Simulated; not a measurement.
**Nudged elastic band, with input and output: Mg₈BO₈ (part 3 of 3)**

Mg₈BO₈ (defect cell, 17 atoms in the cell); DFT PBE, scalar-relativistic, plane waves, PAW, PAW set soft_1, spin-polarised; cutoff 420 eV, 2×2×2 k-mesh, Gaussian smearing of 0.02 eV, collinear spins. The structure derives from an entry of the Crystallography Open Database. The run did not end well. One setting was made poor on purpose. It belongs to a series of runs on one base structure; here: band between the two ends.

Geometry of the input (Å; fractional positions):
```
0.0000  4.0810  4.0810
4.0810  0.0000  4.0810
4.0810  4.0810  0.0000
Mg -0.0252  0.0086  0.0078
O  0.2716  0.2534  0.2375
Mg 0.1457  -0.0484  0.4515
O  0.2135  0.2478  0.7693
Mg -0.0153  0.4985  0.0156
O  0.2388  0.7453  0.2406
Mg -0.0156  0.4983  0.5016
O  0.2395  0.7450  0.7754
Mg 0.5152  -0.0167  -0.0259
O  0.7022  0.2963  0.2669
Mg 0.5161  -0.0166  0.5276
O  0.7005  0.2981  0.7359
Mg 0.4787  0.5000  0.0113
O  0.7246  0.7667  0.2545
Mg 0.4393  0.5145  0.5230
O  0.7432  0.6819  0.7877
B  0.7643  0.1532  0.5434
```

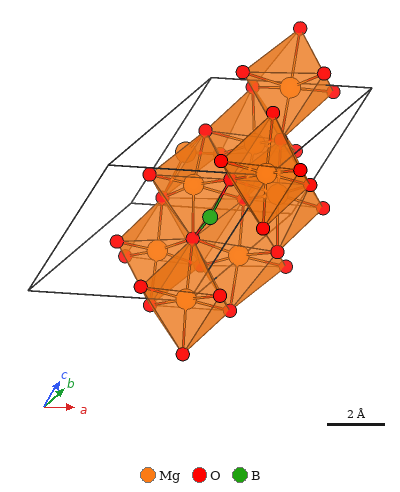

Fig. 1: The structure as given in the input (polyhedral view of the cell of the calculation, seen at an oblique angle; polyhedra are completed across the faces of the cell). An atom can appear more than once, as a periodic image.

The run did not converge: “NEB band did not converge after 10 iterations: max|band force component| = 2.53e0 eV/Å (threshold 5.0e-2); raise `neb.max_iterations` in a new run, which can start from the last band evaluated (`neb.initial_path`, with `crystal.atoms` and `neb.final_atoms` set to its first and last images), add images, or start from endpoints closer to local minima …” Its last values aren't those of a finished run. Notes on the run: a screening estimate came out negative during mixing; starting moments were lost or changed. A deliberately poor setting: few iterations.

Time and hardware: the PBE path search behind this (17 atoms in its input) lasted 5.8 min of wall time on 2 threads of Arm Neoverse V1, with a peak memory of 0.83 GiB. The command was `dft run input.yaml --threads 2 --pin off --max-ram 5120MiB --backend cpu --events-out ev --progress --plain --runs-dir out`. The host was shared, so the time is rough. The program was a development build.
